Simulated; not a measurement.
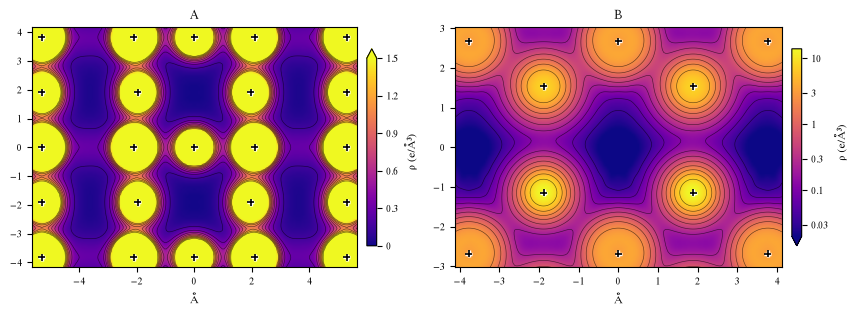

The valence electron density of 2 systems, each on a plane through atoms (crosses mark nuclei in the plane).

Level of theory: DFT LDA, scalar-relativistic, plane waves, PAW.

System 1: Ta₃O₇F, the (100) plane of the conventional cell. Space group Cmmm; a cell that goes back to a database of computed crystals (as listed there, or changed since), not necessarily the ambient phase.

System 2: YOF, the (100) plane of the conventional cell. Space group P4/nmm; a cell that goes back to a database of computed crystals (as listed there, or changed since), not necessarily the ambient phase.

Which map belongs to which system?

Panel A is system 1, Ta₃O₇F: the plane holds Ta, O and F. Ta–O (1.91 Å): the density is about 1.1 e/Å³ at the midpoint. Panel B is system 2, YOF: the plane holds Y, O and F. Y–O (2.20 Å): the density is about 0.52 e/Å³ at the midpoint.

Run times: of two timed runs behind this (LDA cell relaxation), the shorter took 27 s of wall time and the longer 36 s, on 2 to 4 threads of Intel Xeon 6975P-C (Granite Rapids) or Intel Xeon Platinum 8259CL (Skylake/Cascade Lake). Shared hosts; development build.
